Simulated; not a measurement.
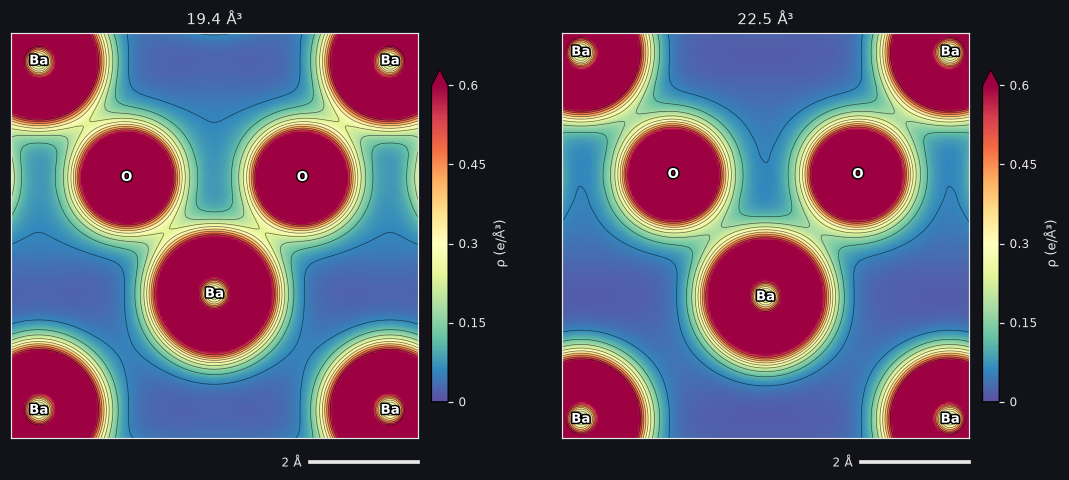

BaO. The valence pseudo-density of cells scaled evenly to different volumes (given per atom above each panel), on the (110) plane of each (indices in the axes of the cell below), at one length scale and on one colour scale.

A structure from a database of computed crystals, not necessarily the ambient phase.

Theory: DFT PBE, scalar-relativistic, plane waves, PAW.

The largest cell:

```yaml
crystal:
  lattice:
    - [3.90805, 0.00000, 0.00000]
    - [-1.95403, 3.38447, 0.00000]
    - [0.00000, 0.00000, 6.80934]
  atoms:
    - { symbol: Ba, position: [0.33333, 0.66667, 0.25000] }
    - { symbol: Ba, position: [0.66667, 0.33333, 0.75000] }
    - { symbol: O, position: [0.00000, 0.00000, 0.50000] }
    - { symbol: O, position: [0.00000, 0.00000, 0.00000] }
```

| volume (Å³/atom) | Ba–O contact in the plane (Å) | ρ at its midpoint (e/Å³) | pressure (GPa) | gap on the mesh (eV) | 
| --- | --- | --- | --- | --- |
| 19.38 | 2.689 | 0.267 | 6.1 | 2.56 | 
| 19.88 | 2.711 | ? | ? | ? | 
| 22.52 | 2.826 | 0.203 | −4.3 | 2.51 | 

What values belong in the row with question marks?

Over the known rows ln ρ falls by 2.00 per Å of Ba–O distance (the line through the two), which gives 0.256 e/Å³ at 2.711 Å; the calculation gives 0.255 e/Å³. For the pressure, a straight line in volume between the neighbouring rows gives 4.4 GPa; the calculation gives 3.8, lower because pressure rises ever faster on compression. For the gap on the mesh, a straight line in volume between the neighbouring rows gives 2.55 eV; the calculation gives 2.58.

Time and hardware: 3 timed runs behind this (PBE single point; inputs of 4 atoms) took 3.1 to 3.9 s of wall time each, on one thread of Intel Xeon 6975P-C (Granite Rapids). Launch command: `dft run input.yaml --threads 1 --pin off --max-ram 2048MiB --backend cpu --events-out ev --progress --plain --runs-dir out`. The hosts were shared, so the times are rough. The program was a development build.
